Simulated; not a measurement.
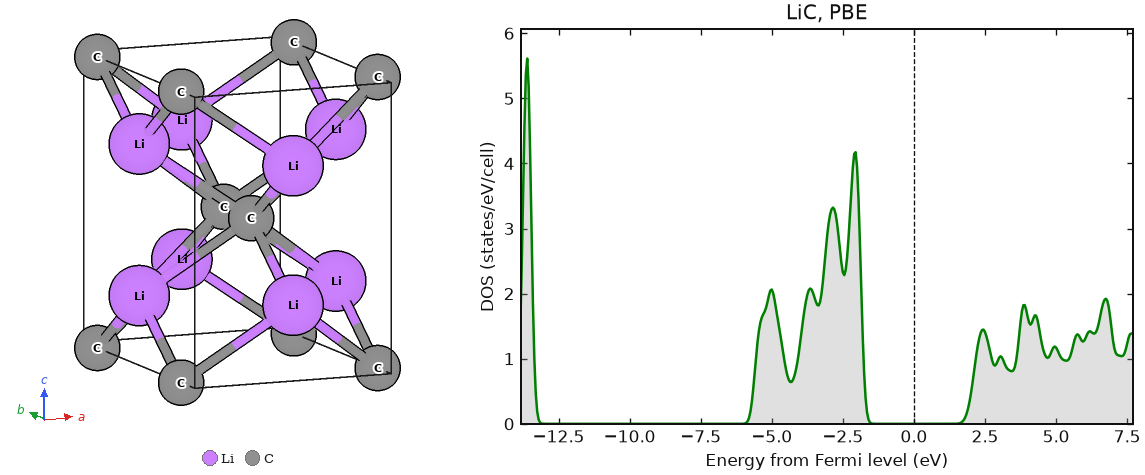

Density of states of LiC, space group Immm, 4 atoms in the cell, epitaxial (xy) strain +5.6%, beside the structure. DFT, PBE, plane waves, PAW, no spin polarisation, 8×8×8 k mesh, 420 eV cutoff, Fermi-Dirac smearing of 0.02 eV. Energies are counted from the Fermi level. The curve is built from the levels of the k mesh with Gaussians 0.3 eV wide, which also blur the band edges.

There is a gap; over the k points computed it is 3.66 eV (indirect; the smallest direct gap is 3.96 eV). The upper group of valence states starts about 3.8 eV under the valence-band top (which lies at −1.8 eV on this axis), with a gap beneath it; it holds about 8 electrons a cell.

The atoms aren't at rest in this cell (largest force 0.6 eV/Å), so the relaxed material can differ.

Run time: the PBE single point behind this (4 atoms in its input) took 2.1 s of wall time on 4 threads of Arm Neoverse N1, with a peak memory of 0.35 GiB. The host was shared with other jobs. The program was a development build.
